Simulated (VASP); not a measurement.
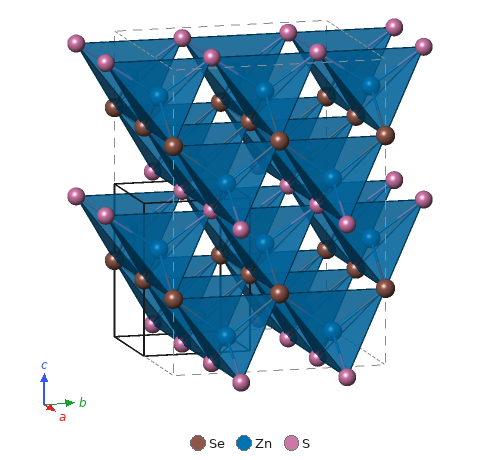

Polyhedra are drawn about Zn (bonds: S–Zn below 2.6 Å and Se–Zn below 2.7 Å); other atoms are plain spheres.

System Zn₂SeS (space group P-4m2, No. 115); source of the atomic positions: a cell listed in the Materials Project, as set up for an electronic-structure calculation.

> What figure surrounds each Zn atom, and what does it share with the other drawn polyhedra?

Zn: ZnSe2S2 tetrahedron, sharing corners with twelve neighbours.

> How do these polyhedra hang together as a whole?

They form a three-dimensional framework of corner-sharing tetrahedra.

> How far apart are the centres of linked polyhedra?

Centre to centre across a shared corner: 3.81 to 4.01 Å.

Cost: the PBEsol single point behind this (4 atoms in its input) took 27 s on one MPI rank of Intel Xeon 6975P-C (Granite Rapids). Launch command: `mpirun -np 1 vasp_std > vasp.out`. The host was shared with other jobs.
